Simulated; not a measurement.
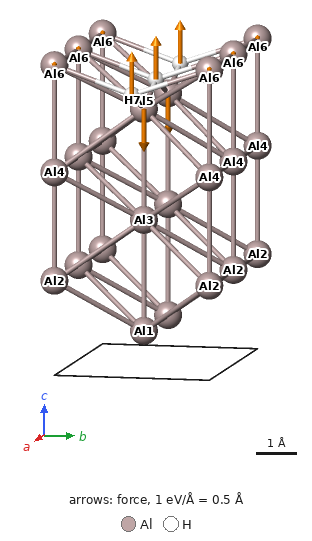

Starting geometry of a slab of composition Al6H (cut from the Fm-3m phase) with the computed forces as orange arrows. A ball-and-stick model of the 2 × 1 repeat of the cell, outlined in the plane, without the vacuum, seen slightly off an axis.

Case: H put at a bridge Al-Al site. The slab is the (1 1 0) face of Al with H on it. 3 atoms are held fixed.

Theory: DFT PBEsol, scalar-relativistic, plane waves, PAW.

Input file:
```yaml
crystal:
  lattice:
    - [2.8394270062, 0.0, 0.0]
    - [0.0, 4.0155561815, 0.0]
    - [0.0, 0.0, 26.0985675155]
  atoms:
    - { symbol: Al, position: [0.5, 0.5, 0.3256883733] }
    - { symbol: Al, position: [0.0, 0.0, 0.3800865123] }
    - { symbol: Al, position: [0.5, 0.5, 0.4344846513] }
    - { symbol: Al, position: [0.0, 0.0, 0.4863154555] }
    - { symbol: Al, position: [0.5, 0.5, 0.5431153486] }
    - { symbol: Al, position: [0.0, 0.0, 0.5914115929] }
    - { symbol: H, position: [0.0, 0.5, 0.5645901975] }
basis:
  ecutwfc: 420
kpoints:
  mp_grid: { grid: [10, 7, 1] }
hamiltonian:
  xc: pbesol
scf:
  occupations: { method: gaussian, width: 0.1 }
output:
  forces: true
  eigenvalues: true
relax:
  adjacent_minimum: "off"
  f_tol: 0.03
  max_steps: 70
  constraints: [{ sites: [0, 1, 2] }]
efield:
  axis: 3
  dipole_correction: true
  ramp_width: 0.04
```

Command:
```bash
dft run input.yaml --threads 1 --pin off --max-ram 2560MiB --backend cpu --events-out ev --progress --plain --runs-dir out
```

Question: Is this structure relaxed? If not, where do the atoms go?

Answer: It isn't relaxed: the largest force vector, on H atoms, is 2.23 eV/Å. The final displacements follow the starting forces only in part (cosine between the two patterns 0.65). H7 moves most: 1.25 Å along the normal (+c). By element the largest moves are H 1.25 Å, Al 0.23 Å. The cell doesn't change. Among the contacts that change: Al5–H7 1.526 → 2.240 Å, Al4–Al6 2.743 → 2.859 Å, Al2–Al4 2.772 → 2.884 Å, Al6–H7 2.126 → 2.034 Å. Near contacts open: Al5–H7 (1.53 → 2.24 Å). The energy falls by 1.107 eV per cell of the calculation in 9 accepted moves (10 points after the start). Largest force component left free by the constraints: 2.2 eV/Å at the start, 0.027 eV/Å at the end. 1 step only repeated the SCF at the same geometry. Cost: 74 s on 1 thread of Intel(R) Xeon(R) 6975P-C (Granite Rapids) (shared host), peak memory 0.49 GiB.

Limits of the set-up: the periodic images lie only 2.8 Å apart, so the values are limited by the cell's size.
